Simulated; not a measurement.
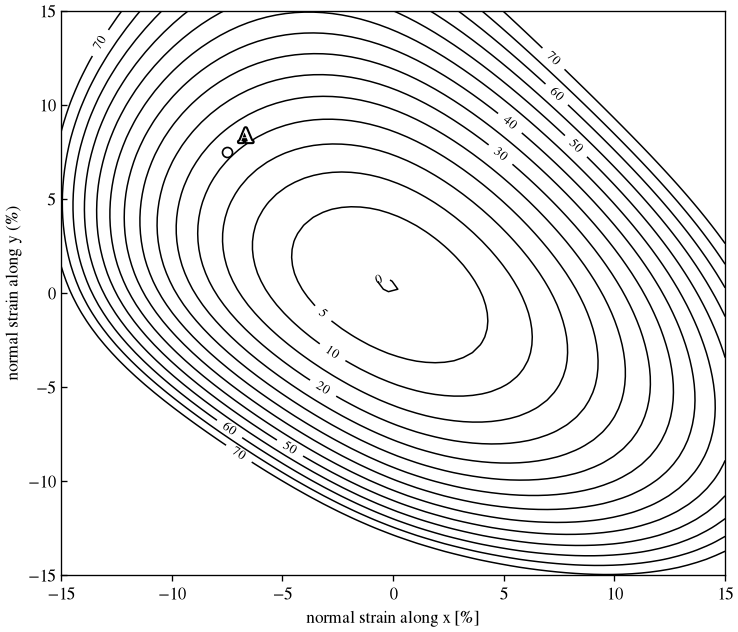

RbO (Immm, No. 71; 4 atoms in the cell). The energy is mapped over two homogeneous strains (x along [1 0 0], y along [0 1 0], z along [0 0 1] of the conventional cell). First axis: normal strain along x. Second axis: normal strain along y. Relaxed at each point: the atoms inside the fixed cell. The scan uses a 5 × 5 grid. Energies: meV/atom, counted from the lowest grid point. Computed with DFT PBEsol, scalar-relativistic, plane waves, PAW. Settings: cutoff 520 eV, k-mesh 8×8×8, methfessel-paxton smearing 0.2 eV, no spin polarisation.

In the figure: contour lines labelled in meV/atom (none above 70), the point A. Between grid points the surface is interpolated.

Which way does the force act at A, and how strong is it?

Answer. A, at normal strain along x = −7.5 %, normal strain along y = 7.5 %, is not a stationary point. The computed force is 3.3 meV/atom for each 1 % towards larger values of normal strain along x and 2.6 meV/atom for each 1 % towards smaller values of normal strain along y.

Cost: the run behind this (4 atoms in its input) took 26 min of wall time on one thread of Arm Neoverse V1. The command was `dft run input.yaml --threads 1 --pin off --max-ram 2048MiB --backend cpu --events-out ev --progress --plain --runs-dir out`. The host was shared with other jobs. The program was a development build.
